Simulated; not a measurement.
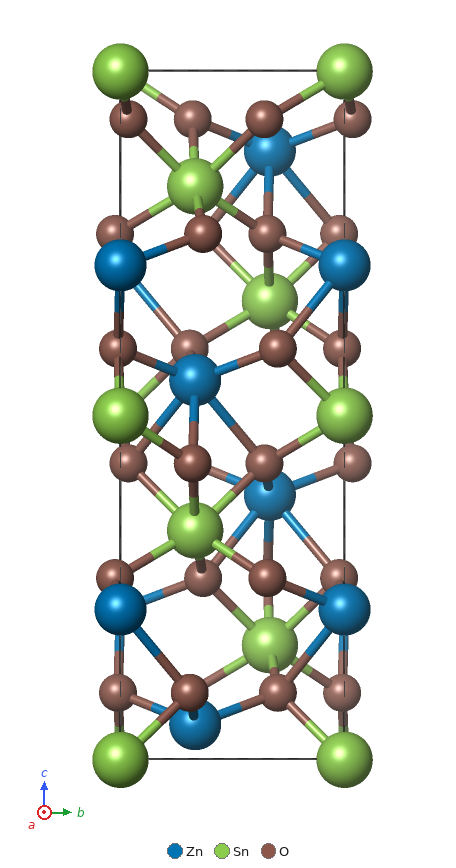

A ball-and-stick rendering, viewed along the a axis. The structure is repeated 2×1×1 times; solid lines mark one conventional unit cell.

Unit-cell dimensions: a = 5.34 Å, b = 5.34 Å, c = 14.21 Å, α = 90.00°, β = 90.00°, γ = 120.00°.

The composition is ZnSnO3.

### Which crystal system and lattice type is this?

Rhombohedral (trigonal R) lattice; the crystal system is trigonal.

### What is Zn bonded to?

Six O at about 2.0 to 2.4 Å.

### What lies around O?

Two Zn and two Sn (about 2.0 to 2.4 Å to Zn, 2.1 Å to Sn).

### Is the bonded network molecular, chain-like, layered or three-dimensional?

The bonds build a three-dimensional framework.

Provenance: a structure listed in the Materials Project. Earlier steps of the study may have refined or changed the cell and positions. It was set up as input for a calculation with the program.

A run of the PBE phonon calculation behind this was stopped at its time limit after 15 min of wall time on one thread of Arm Neoverse V2, with a peak memory of 2.4 GiB. The host was shared, so the time is rough. The program was a development build.
